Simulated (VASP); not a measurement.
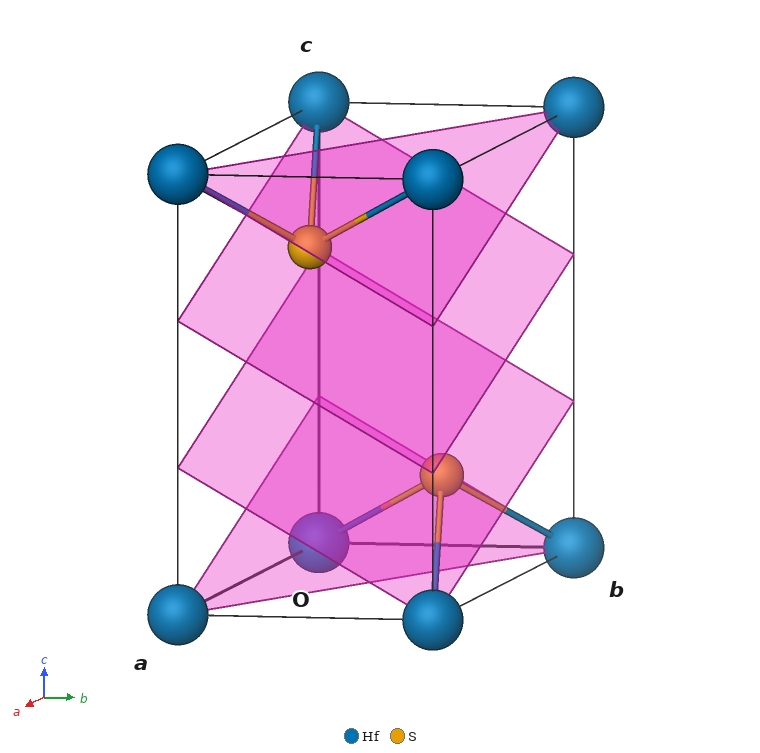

Every member of one family of equally spaced planes, hx + ky + lz = a whole number, that cuts the unit cell is shaded (one member passes through the origin O, touching the cell only at an edge or corner). Crystal: HfS2, the geometry relaxed with VASP Kohn-Sham DFT of a periodic cell, PW91, VASP PAW PBE potentials, recommended (VASP 6.6.1). All values are computed from the atomic coordinates in the standard setting (tolerance 0.002 Å).

a = 3.647 Å, b = 3.647 Å, c = 6.685 Å, α = 90.00°, β = 90.00°, γ = 120.00°.

> Index the planes.

(1 1 3), in four indices (1 1 −2 3); the opposite sign names the same planes. The member next to the origin meets the axes a at 1, b at 1, c at 1/3.

> What is the spacing?

d = 1.411 Å.

> Which atoms of the cell lie in these planes (within 0.03 Å)?

The Hf atom.

Time and hardware: the PW91 cell relaxation behind this (3 atoms in its input) took 5 min of wall time on one MPI rank of AMD EPYC 9R45 (Zen 5). The command was `mpirun -np 1 vasp_std > vasp.out`. The host was shared with other jobs.
